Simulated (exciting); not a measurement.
# CuPd: 7 runs along one coordinate

System: CuPd (R-3m, 2 atoms in the cell).
Method: Kohn-Sham DFT of a periodic cell, PBEsol, all-electron LAPW+lo, shipped species files, no spin polarisation (exciting sodium).

The 7 runs differ only in the geometry, by an even scaling of the cell at fixed fractional positions. The structure derives from a Materials Project entry.

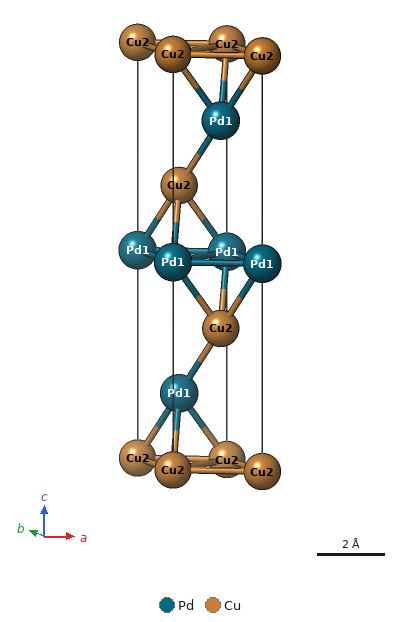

Figure 1. The structure of run 4 (ball-and-stick view of the cell 3 times as large as that of the calculation, set on its symmetry axes, seen slightly off an axis; atoms are numbered from 1 in the order of the input). An atom can appear more than once, as a periodic image.

## Input of run 4
```
<input>
  <title>CuPd</title>
  <structure speciespath="./" tshift="false">
    <crystal scale="1">
      <basevect>2.559778793362 1.477888975350 7.972669105309</basevect>
      <basevect>-2.559778793362 1.477888975350 7.972669105309</basevect>
      <basevect>0.000000000000 -2.955777950889 7.972669105309</basevect>
    </crystal>
    <species speciesfile="Pd.xml" rmt="2.3">
      <atom coord="0.500000000000 0.500000000000 0.500000000000"/>
    </species>
    <species speciesfile="Cu.xml" rmt="2">
      <atom coord="0.000000000000 0.000000000000 0.000000000000"/>
    </species>
  </structure>
  <groundstate do="fromscratch" ngridk="11 11 11" rgkmax="9" gmaxvr="14" lmaxapw="10" lmaxmat="10" lmaxvr="8" xctype="GGA_PBE_SOL" stype="Fermi Dirac" swidth="0.00183747" nempty="18" ValenceRelativity="iora*" epsengy="1e-05" epspot="1e-05" maxscl="60" tforce="true" outputlevel="normal"/>
</input>
```

Command:
```bash
OMP_NUM_THREADS=1 exciting_smp
```

Lattice vectors (Å) and fractional positions of run 4:
```
   1.354577    0.782065    4.218955
  -1.354577    0.782065    4.218955
   0.000000   -1.564130    4.218955
Pd  0.500000  0.500000  0.500000
Cu  0.000000  0.000000  0.000000
```

Run 6 has the same physical settings and fractional positions; its lattice vectors (Å) are:
```
   1.372402    0.792357    4.274474
  -1.372402    0.792357    4.274474
   0.000000   -1.584713    4.274474
```

## Results, with one run withheld

| run | volume per atom (Å³) | free energy per atom, from the lowest run given (meV) |
| --- | --- | --- |
| 1 | 12.604 | 13.40 |
| 2 | 12.872 | 3.40 |
| 3 | 13.140 | 0.00 |
| 4 | 13.408 | 3.26 |
| 5 | 13.676 | 12.09 |
| 6 | 13.945 | ? |
| 7 | 14.213 | 44.26 |

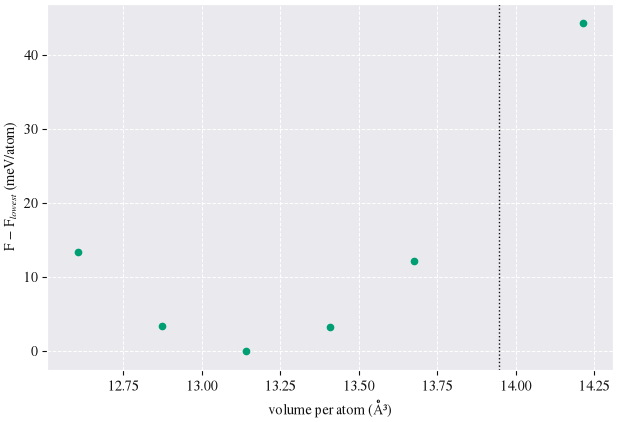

Figure 2. Free energy per atom of the runs given; the dotted line marks run 6.

Fit the runs given and predict run 6.

A cubic polynomial in V^(−2/3) (the Birch–Murnaghan form), fitted to the 6 runs given, misses them by at most 0.13 meV per atom. With x = V^(−2/3) − 0.17813 Å⁻², it reads F = 1.3059 − 1576.2 x + 5.2438e+05 x² + 6.0099e+05 x³ (meV per atom). At run 6 it gives 25.92 meV per atom, and the run itself gives 26.08. The fit has its minimum at 13.135 Å³ per atom, where V d²F/dV² gives 184 GPa. Cell shape and fractional positions are held, so this is the stiffness under even scaling; the relaxed bulk modulus wasn't computed.

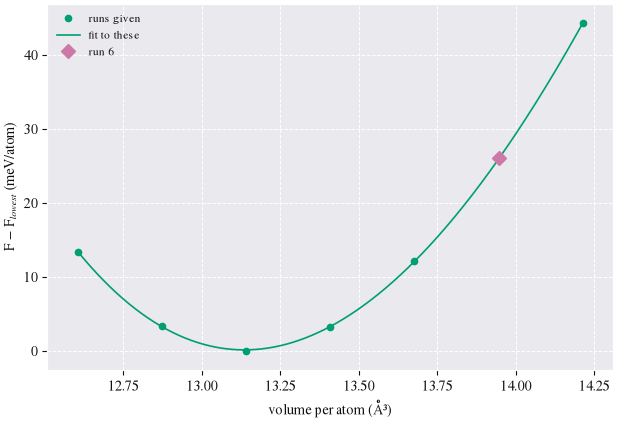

Figure 3. The fit and the withheld run.

## Some lines of the output (run 6)
```
[...]
 Total energy                               :     -6698.31505466
 Fermi energy                               :         0.30328205
 DOS at Fermi energy (states/Ha/cell)       :        21.19422921
 Absolute change in total energy   (target) :  0.783167E-04  ( 0.100000E-04)
 Total energy                               :     -6698.31504481
 Fermi energy                               :         0.30328209
 DOS at Fermi energy (states/Ha/cell)       :        21.19424098
 Absolute change in total energy   (target) :  0.985347E-05  ( 0.100000E-04)
 Total energy                               :     -6698.31504383
 Fermi energy                               :         0.30328208
 DOS at Fermi energy (states/Ha/cell)       :        21.19418692
 Absolute change in total energy   (target) :  0.977624E-06  ( 0.100000E-04)
 Total energy                               :     -6698.31504731
 DOS at Fermi energy (states/Ha/cell)       :        21.19419561
```

Wall times with 2 atoms in the input: PBEsol equation of state (6 runs), 4.2 to 5.8 min each; PBEsol single point, 4.9 min. They ran on one thread of Arm Neoverse V2. The times give a sense of scale, and aren't a controlled comparison. The hosts were shared with other jobs.
